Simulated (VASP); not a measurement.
MoTe₂: optical-spectrum calculation (part 2 of 4)

MoTe₂ (6 atoms in the cell); Kohn-Sham DFT of a periodic cell, PBE, VASP PAW PBE potentials, recommended, no spin polarisation (VASP 6.6.1); cutoff 520 eV, 9×9×2 k-mesh, Gaussian smearing of 0.03 eV. The structure derives from an entry of the Crystallography Open Database.

Geometry of the input (Å; fractional positions):
```
3.4957  0.0000  0.0000
-1.7478  3.0273  0.0000
0.0000  0.0000  13.6948
Te 0.3333  0.6667  0.6172
Te 0.6667  0.3333  0.1172
Te 0.3333  0.6667  0.8828
Te 0.6667  0.3333  0.3828
Mo 0.3333  0.6667  0.2500
Mo 0.6667  0.3333  0.7500
```

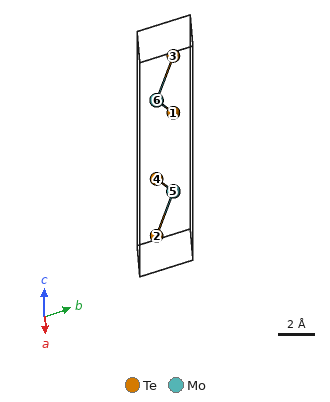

Fig. 1: The structure (ball-and-stick view of the cell of the calculation, seen at an oblique angle; atoms are numbered from 1 in the order of the input). An atom can appear more than once, as a periodic image.

### Parts of OUTCAR, continued
```
 k-point     5 :       0.4444    0.0000    0.0000
  band No.  band energies     occupation
      1     -52.2002      2.00000
      2     -52.2002      2.00000
      3     -26.3800      2.00000
      4     -26.3800      2.00000
      5     -26.3580      2.00000
      6     -26.3580      2.00000
      7     -26.2774      2.00000
      8     -26.2774      2.00000
      9      -2.4660      2.00000
     10      -2.2233      2.00000
     11      -2.1887      2.00000
     12      -1.9341      2.00000
     13       2.7750      2.00000
     14       3.1466      2.00000
     15       3.6402      2.00000
     16       3.7826      2.00000
     17       4.5395      2.00000
     18       5.4481      2.00000
     19       6.0999      2.00000
     20       6.2392      2.00000
     21       6.4934      2.00000
     22       6.8372      2.00000
     23       7.4036      2.00000
     24       7.6354      2.00000
     25       7.9581      2.00000
     26       8.3268      2.00000
     27       9.9150      0.00000
     28       9.9834      0.00000
     29      10.0269      0.00000
     30      10.4387      0.00000
     31      11.1114      0.00000
     32      11.7115      0.00000
     33      12.3729      0.00000
     34      12.5104      0.00000
     35      12.7272      0.00000
     36      13.0737      0.00000
     37      13.8170      0.00000
     38      14.6831      0.00000

 [... the levels of 18 k-points are left out ...]

 k-point    24 :       0.3333    0.3333    0.5000
  band No.  band energies     occupation
      1     -52.1985      2.00000
      2     -52.1985      2.00000
      3     -26.3532      2.00000
      4     -26.3532      2.00000
      5     -26.3507      2.00000
      6     -26.3507      2.00000
      7     -26.3335      2.00000
      8     -26.3335      2.00000
      9      -1.9109      2.00000
     10      -1.9109      2.00000
     11      -1.7423      2.00000
     12      -1.7423      2.00000
     13       3.7252      2.00000
     14       3.7252      2.00000
     15       3.8515      2.00000
     16       3.8515      2.00000
     17       4.5268      2.00000
     18       4.5268      2.00000
     19       4.8015      2.00000
     20       4.8015      2.00000
     21       5.9317      2.00000
     22       5.9317      2.00000
     23       6.5418      2.00000
     24       6.5418      2.00000
     25       8.3634      2.00000
     26       8.3634      2.00000
     27       9.6444      0.00000
     28       9.6444      0.00000
     29      10.1464      0.00000
     30      10.1464      0.00000
     31      10.9990      0.00000
     32      10.9990      0.00000
     33      12.2042      0.00000
     34      12.2042      0.00000
     35      13.6094      0.00000
     36      13.6094      0.00000
     37      14.5432      0.00000
     38      14.5432      0.00000
 [bands above 38 left out]

------------------------ aborting loop because EDIFF is reached ----------------------------------------

  FORCE on cell =-STRESS in cart. coord.  units (eV):
  Direction    XX          YY          ZZ          XY          YZ          ZX
  --------------------------------------------------------------------------------------
  -------------------------------------------------------------------------------------
  Total        3.3418597      3.3418597      3.3935224     -0.0000000     -0.0000000      0.0000000
  in kB       36.9443719     36.9443719     37.5155048     -0.0000000     -0.0000000      0.0000000
  external PRESSURE =      37.1347495 kB  Pullay stress =       0.0000000 kB

 VOLUME and BASIS-vectors are now :
 -----------------------------------------------------------------------------
  energy-cutoff  :      520.00
  volume of cell :      144.93
      direct lattice vectors                 reciprocal lattice vectors
     3.495678611  0.000000000  0.000000000     0.286067488  0.165161141  0.000000000
    -1.747839306  3.027346481  0.000000000     0.000000000  0.330322283  0.000000000
     0.000000000  0.000000000 13.694837403     0.000000000  0.000000000  0.073020217

 POSITION                                       TOTAL-FORCE (eV/Angst)
 -----------------------------------------------------------------------------------
     -0.00000      2.01823      8.45304        -0.000000     -0.000000     -0.010518
      1.74784      1.00912      1.60562        -0.000000     -0.000000     -0.010518
     -0.00000      2.01823     12.08922        -0.000000     -0.000000      0.010518
      1.74784      1.00912      5.24180        -0.000000     -0.000000      0.010518
     -0.00000      2.01823      3.42371         0.000000      0.000000      0.000000
      1.74784      1.00912     10.27113         0.000000      0.000000      0.000000
 -----------------------------------------------------------------------------------
    total drift:                               -0.000000      0.000000     -0.000000

  FREE ENERGIE OF THE ION-ELECTRON SYSTEM (eV)
  ---------------------------------------------------
  free  energy   TOTEN  =       -35.9039484033 eV

  energy  without entropy=      -35.9039484033  energy(sigma->0) =      -35.90394840

 electrical conductivity sigma (Mega S m-1) (frequency dependency in vasprun.xml)
  --------------------------------------------------------------------------------------
       0.000       0.000       0.000
       0.000       0.000      -0.000
       0.000       0.000       0.000

  frequency dependent IMAGINARY DIELECTRIC FUNCTION (independent particle, no local field effects) density-density
     E(ev)      X         Y         Z        XY        YZ        ZX
  --------------------------------------------------------------------------------------------------------------
     0.00000     0.00000     0.00000     0.00000     0.00000     0.00000     0.00000
     0.89811     1.86595     1.86595     1.19845    -0.00000    -0.00000     0.00000
     1.79623    22.89573    22.89573    13.25368    -0.00000    -0.00000     0.00000
     2.69434    22.45892    22.45892     9.28623     0.00000    -0.00000     0.00000
     3.59245    24.66648    24.66648    18.18552    -0.00000    -0.00000     0.00000
     4.49056    14.36772    14.36772    14.92581    -0.00000    -0.00000     0.00000
     5.38868     7.50956     7.50956     7.23859    -0.00000    -0.00000     0.00000
     6.28679     4.00478     4.00478    11.88931    -0.00000    -0.00000     0.00000
     7.18490     4.13142     4.13142     9.66043    -0.00000    -0.00000     0.00000
     8.08301     6.90214     6.90214     6.11900    -0.00000    -0.00000     0.00000
     8.98113     4.85706     4.85706     4.65976     0.00000    -0.00000     0.00000
     9.87924     3.86216     3.86216     3.89617    -0.00000    -0.00000    -0.00000
    10.77735     2.43033     2.43033     1.97162     0.00000    -0.00000    -0.00000
    11.67546     2.12683     2.12683     2.00950     0.00000    -0.00000    -0.00000
    12.57358     1.48702     1.48702     1.31586     0.00000    -0.00000    -0.00000
    13.47169     0.86821     0.86821     0.84820     0.00000     0.00000     0.00000
    14.36980     0.64664     0.64664     0.43090     0.00000    -0.00000     0.00000
    15.26791     0.29362     0.29362     0.31118     0.00000    -0.00000     0.00000
    16.16603     0.13710     0.13710     0.21310     0.00000     0.00000     0.00000
    17.06414     0.10311     0.10311     0.06432    -0.00000     0.00000     0.00000
    17.96225     0.04492     0.04492     0.05097    -0.00000    -0.00000     0.00000
    18.86037     0.02448     0.02448     0.03540    -0.00000     0.00000     0.00000
    19.75848     0.01991     0.01991     0.02174    -0.00000     0.00000     0.00000
    20.65659     0.01515     0.01515     0.01726    -0.00000     0.00000     0.00000
    21.55470     0.01250     0.01250     0.01478    -0.00000     0.00000     0.00000
    22.45282     0.01119     0.01119     0.01134    -0.00000     0.00000     0.00000
    23.35093     0.00862     0.00862     0.01073    -0.00000     0.00000     0.00000
    24.24904     0.00700     0.00700     0.00669    -0.00000     0.00000     0.00000
    25.14715     0.00563     0.00563     0.00581    -0.00000     0.00000     0.00000
    26.04527     0.00509     0.00509     0.00523    -0.00000     0.00000     0.00000
    26.94338     0.00469     0.00469     0.00479    -0.00000     0.00000     0.00000
    27.84149     0.00440     0.00440     0.00446    -0.00000     0.00000     0.00000
    28.73960     0.00423     0.00423     0.00424    -0.00000     0.00000     0.00000
    29.63772     0.00419     0.00419     0.00413    -0.00000     0.00000     0.00000
    30.53583     0.00432     0.00432     0.00417    -0.00000     0.00000     0.00000
    31.43394     0.00471     0.00471     0.00442    -0.00000     0.00000     0.00000
    32.33205     0.00555     0.00555     0.00502    -0.00000     0.00000     0.00000
    33.23017     0.00738     0.00738     0.00637    -0.00000     0.00000     0.00000
    34.12828     0.01199     0.01199     0.00971    -0.00000     0.00000     0.00000
    35.02639     0.03004     0.03004     0.02216    -0.00000     0.00000     0.00000
    35.92451     0.47582     0.47582     0.37921    -0.00000     0.00000     0.00000
    36.82262     0.86024     0.86024     0.66184    -0.00000     0.00000     0.00000
    37.72073     0.26369     0.26369     0.36310    -0.00000     0.00000     0.00000
    38.61884     0.20147     0.20147     0.30322     0.00000     0.00000     0.00000
    39.51696     0.09749     0.09749     0.09824     0.00000     0.00000     0.00000
    40.41507     0.05360     0.05360     0.04392     0.00000     0.00000     0.00000
    41.31318     0.06026     0.06026     0.09336    -0.00000     0.00000     0.00000
    42.21129     0.08989     0.08989     0.10811    -0.00000     0.00000     0.00000
    43.10941     0.08885     0.08885     0.07145     0.00000     0.00000     0.00000
    44.00752     0.04192     0.04192     0.05426     0.00000     0.00000     0.00000
    44.90563     0.04224     0.04224     0.05524     0.00000     0.00000     0.00000
    45.80374     0.02777     0.02777     0.03917     0.00000     0.00000     0.00000
    46.70186     0.02175     0.02175     0.02684     0.00000    -0.00000     0.00000
    47.59997     0.01744     0.01744     0.01191    -0.00000    -0.00000    -0.00000
    48.49808     0.00231     0.00231     0.00250    -0.00000    -0.00000    -0.00000
    49.39619     0.00155     0.00155     0.00157     0.00000    -0.00000     0.00000
    50.29431     0.00123     0.00123     0.00126    -0.00000     0.00000     0.00000
    51.19242     0.00106     0.00106     0.00108    -0.00000     0.00000     0.00000
    52.09053     0.00094     0.00094     0.00096    -0.00000     0.00000     0.00000
    52.98865     0.00084     0.00084     0.00086    -0.00000     0.00000     0.00000
    53.88676     0.00077     0.00077     0.00079    -0.00000     0.00000     0.00000
    54.78487     0.00071     0.00071     0.00072    -0.00000     0.00000     0.00000
    55.68298     0.00065     0.00065     0.00067    -0.00000     0.00000     0.00000
    56.58110     0.00060     0.00060     0.00062    -0.00000     0.00000     0.00000
    57.47921     0.00056     0.00056     0.00058    -0.00000     0.00000     0.00000
    58.37732     0.00053     0.00053     0.00054    -0.00000     0.00000     0.00000
    59.27543     0.00050     0.00050     0.00051    -0.00000     0.00000     0.00000
    60.17355     0.00047     0.00047     0.00048    -0.00000     0.00000     0.00000
    61.07166     0.00044     0.00044     0.00045    -0.00000     0.00000     0.00000
    61.96977     0.00052     0.00052     0.00045    -0.00000     0.00000     0.00000
    62.86788     0.00060     0.00060     0.00048    -0.00000     0.00000     0.00000
    63.76600     0.00043     0.00043     0.00046    -0.00000     0.00000     0.00000
    64.66411     0.00040     0.00040     0.00040    -0.00000     0.00000     0.00000
    65.56222     0.00044     0.00044     0.00038    -0.00000     0.00000     0.00000
    66.46033     0.00057     0.00057     0.00053    -0.00000     0.00000     0.00000
    67.35845     0.00072     0.00072     0.00077     0.00000     0.00000     0.00000
    68.25656     0.00067     0.00067     0.00076    -0.00000     0.00000     0.00000
    69.15467     0.00077     0.00077     0.00075    -0.00000     0.00000     0.00000
    70.05279     0.00116     0.00116     0.00112    -0.00000     0.00000     0.00000
    70.95090     0.00111     0.00111     0.00064    -0.00000     0.00000     0.00000
    71.84901     0.00095     0.00095     0.00140     0.00000     0.00000     0.00000
    72.74712     0.00043     0.00043     0.00050    -0.00000     0.00000     0.00000
    73.64524     0.00031     0.00031     0.00046    -0.00000     0.00000     0.00000
    74.54335     0.00023     0.00023     0.00024    -0.00000     0.00000     0.00000
    75.44146     0.00021     0.00021     0.00022    -0.00000     0.00000     0.00000
    76.33957     0.00020     0.00020     0.00020    -0.00000     0.00000     0.00000
    77.23769     0.00019     0.00019     0.00020    -0.00000     0.00000     0.00000
    78.13580     0.00018     0.00018     0.00019    -0.00000     0.00000     0.00000
    79.03391     0.00018     0.00018     0.00018    -0.00000     0.00000     0.00000
    79.93202     0.00017     0.00017     0.00017    -0.00000     0.00000     0.00000
    80.83014     0.00016     0.00016     0.00017    -0.00000     0.00000     0.00000
    81.72825     0.00016     0.00016     0.00016    -0.00000     0.00000     0.00000
    82.62636     0.00015     0.00015     0.00016    -0.00000     0.00000     0.00000
    83.52447     0.00015     0.00015     0.00015    -0.00000     0.00000     0.00000
    84.42259     0.00014     0.00014     0.00014    -0.00000     0.00000     0.00000
    85.32070     0.00014     0.00014     0.00014    -0.00000     0.00000     0.00000
    86.21881     0.00013     0.00013     0.00013    -0.00000     0.00000     0.00000
    87.11693     0.00013     0.00013     0.00013    -0.00000     0.00000     0.00000
    88.01504     0.00012     0.00012     0.00013    -0.00000     0.00000     0.00000
    88.91315     0.00012     0.00012     0.00012    -0.00000     0.00000     0.00000

  frequency dependent      REAL DIELECTRIC FUNCTION (independent particle, no local field effects) density-density
     E(ev)        X           Y           Z          XY          YZ          ZX
  --------------------------------------------------------------------------------------------------------------
     0.00000    21.40755    21.40755    16.29809    -0.00000    -0.00000     0.00000
     0.89811    26.07537    26.07537    18.63801    -0.00000    -0.00000     0.00000
     1.79623    19.52249    19.52249    17.43620     0.00000    -0.00000     0.00000
     2.69434     8.53563     8.53563    13.01550    -0.00000    -0.00000     0.00000
     3.59245     2.65587     2.65587    13.98641    -0.00000    -0.00000     0.00000
     4.49056    -3.47990    -3.47990     0.43000     0.00000    -0.00000     0.00000
     5.38868    -5.90527    -5.90527    -2.20508    -0.00000    -0.00000     0.00000
     6.28679    -3.12871    -3.12871    -2.46936    -0.00000    -0.00000     0.00000
     7.18490     0.08299     0.08299    -2.91008    -0.00000    -0.00000     0.00000
     8.08301    -0.08422    -0.08422    -0.77643    -0.00000    -0.00000     0.00000
     8.98113    -2.65166    -2.65166    -3.81446     0.00000    -0.00000     0.00000
     9.87924    -3.43723    -3.43723    -3.81290     0.00000    -0.00000     0.00000
    10.77735    -2.41179    -2.41179    -3.08697     0.00000    -0.00000     0.00000
    11.67546    -1.74008    -1.74008    -2.17724     0.00000    -0.00000     0.00000
    12.57358    -1.80762    -1.80762    -2.58291     0.00000     0.00000     0.00000
    13.47169    -1.78107    -1.78107    -2.01816     0.00000     0.00000     0.00000
    14.36980    -1.44340    -1.44340    -1.30676     0.00000    -0.00000    -0.00000
    15.26791    -1.03962    -1.03962    -1.14142     0.00000     0.00000     0.00000
    16.16603    -0.71755    -0.71755    -0.78540     0.00000    -0.00000    -0.00000
    17.06414    -0.45020    -0.45020    -0.53172     0.00000    -0.00000    -0.00000
    17.96225    -0.26226    -0.26226    -0.30086     0.00000    -0.00000     0.00000
    18.86037    -0.08346    -0.08346    -0.13855     0.00000     0.00000    -0.00000
    19.75848     0.04995     0.04995     0.00161     0.00000     0.00000    -0.00000
    20.65659     0.16014     0.16014     0.11274     0.00000     0.00000    -0.00000
    21.55470     0.25065     0.25065     0.20333     0.00000     0.00000    -0.00000
    22.45282     0.32776     0.32776     0.28505     0.00000     0.00000    -0.00000
    23.35093     0.39452     0.39452     0.35412     0.00000    -0.00000    -0.00000
    24.24904     0.45386     0.45386     0.41616     0.00000     0.00000    -0.00000
    25.14715     0.50738     0.50738     0.47167     0.00000     0.00000    -0.00000
    26.04527     0.55535     0.55535     0.52109     0.00000     0.00000    -0.00000
    26.94338     0.59914     0.59914     0.56595     0.00000     0.00000    -0.00000
    27.84149     0.63987     0.63987     0.60737     0.00000     0.00000    -0.00000
    28.73960     0.67856     0.67856     0.64632     0.00000     0.00000    -0.00000
    29.63772     0.71628     0.71628     0.68379     0.00000     0.00000    -0.00000
    30.53583     0.75434     0.75434     0.72093     0.00000     0.00000    -0.00000
    31.43394     0.79462     0.79462     0.75927     0.00000     0.00000    -0.00000
    32.33205     0.84019     0.84019     0.80127     0.00000     0.00000    -0.00000
    33.23017     0.89712     0.89712     0.85155     0.00000     0.00000    -0.00000
    34.12828     0.98042     0.98042     0.92112     0.00000     0.00000    -0.00000
    35.02639     1.14563     1.14563     1.04874     0.00000     0.00000    -0.00000
    35.92451     1.65026     1.65026     1.46940    -0.00000     0.00000    -0.00000
    36.82262     0.31141     0.31141     0.70742     0.00000     0.00000    -0.00000
    37.72073     0.39961     0.39961     0.67450     0.00000     0.00000    -0.00000
    38.61884     0.39001     0.39001     0.30880     0.00000    -0.00000    -0.00000
    39.51696     0.51939     0.51939     0.47041    -0.00000    -0.00000    -0.00000
    40.41507     0.63239     0.63239     0.63139     0.00000    -0.00000    -0.00000
    41.31318     0.67176     0.67176     0.68079    -0.00000    -0.00000    -0.00000
    42.21129     0.69885     0.69885     0.66750     0.00000    -0.00000    -0.00000
    43.10941     0.69395     0.69395     0.69077    -0.00000    -0.00000    -0.00000
    44.00752     0.70375     0.70375     0.70025     0.00000    -0.00000    -0.00000
    44.90563     0.73421     0.73421     0.73346     0.00000    -0.00000    -0.00000
    45.80374     0.74279     0.74279     0.74040     0.00000    -0.00000    -0.00000
    46.70186     0.74961     0.74961     0.74536     0.00000     0.00000    -0.00000
    47.59997     0.76338     0.76338     0.76062     0.00000    -0.00000    -0.00000
    48.49808     0.78366     0.78366     0.77686     0.00000     0.00000     0.00000
    49.39619     0.79829     0.79829     0.79315     0.00000     0.00000     0.00000
    50.29431     0.81049     0.81049     0.80565     0.00000     0.00000     0.00000
```

The VASP run behind this (6 atoms in its input) took 3.3 min on 2 MPI ranks of Intel Xeon Platinum 8175M (Skylake/Cascade Lake). Launch command: `mpirun -np 2 vasp_std > vasp.out`. The host was shared with other jobs.
